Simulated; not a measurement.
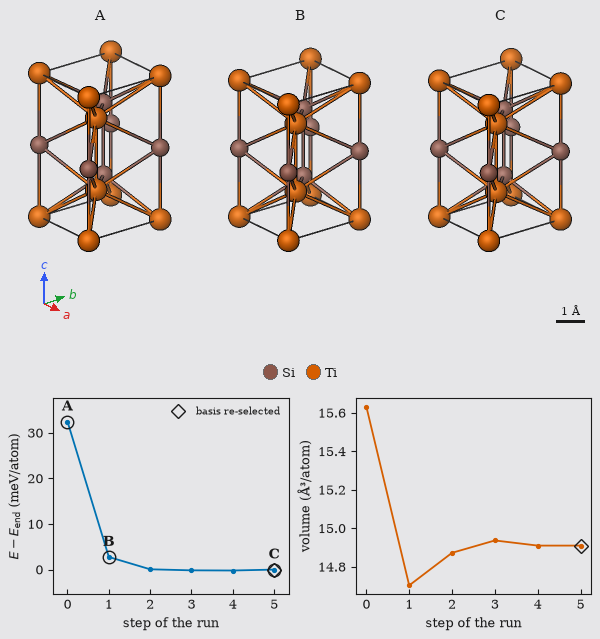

Frames of a relaxation of crystalline TiSi (set up in P-6m2), marked on the history of the run. The picture is a ball-and-stick view of the cell of the calculation, seen slightly off an axis.

Case: 3 of 6 Ti sites taken by Si, cell and atoms relaxed.

Computed with an electronic-structure code, DFT r2SCAN, scalar-relativistic, plane waves, PAW. Settings: plane-wave cutoff 500 eV; k-point mesh 12 × 12 × 8; occupations gaussian; smearing width 0.1 eV; no spin polarisation; cell and atoms relaxed; force threshold 0.015 eV/Å; at most 60 steps.

Q: What happens along the run?

A: The energy falls by 32.5 meV per atom in 4 accepted moves (5 points after the start). Largest force component: 0.2 eV/Å at the start, 0.0034 eV/Å at the end. The pressure goes from −4.92 to 0.01 GPa. The SCF was repeated once at an unchanged geometry on a basis and grid sized afresh for the cell, which shifted the energy by 0.2 meV per atom at most. The largest moves relative to the cell, 0.039 Å, are those of Si atoms. Largest moves by element: Si 0.039 Å, Ti 0.004 Å. Cell: a = b 4.474 → 4.490 Å (+0.4 %), c 5.410 → 5.123 Å (−5.3 %). Volume −4.6 %. Among the contacts that change: Si–Si 2.705 → 2.483 Å, Ti–Ti 2.705 → 2.553 Å, Si–Ti 2.705 → 2.561 Å, Si–Si 2.705 → 2.639 Å. The space group stays P-6m2 (No. 187). The run took 9.7 min on 1 thread of Intel(R) Xeon(R) Processor @ 2.50GHz (Skylake/Cascade Lake), on a shared host, peak memory 0.79 GiB. Energy changes below include the shifts from bases selected anew. From step 0 to 1: Si atoms move most (0.02 Å), volume −5.9 %, energy −29.7 meV per atom. From step 1 to 5: Si atoms move most (0.02 Å), volume +1.4 %, energy −2.8 meV per atom.
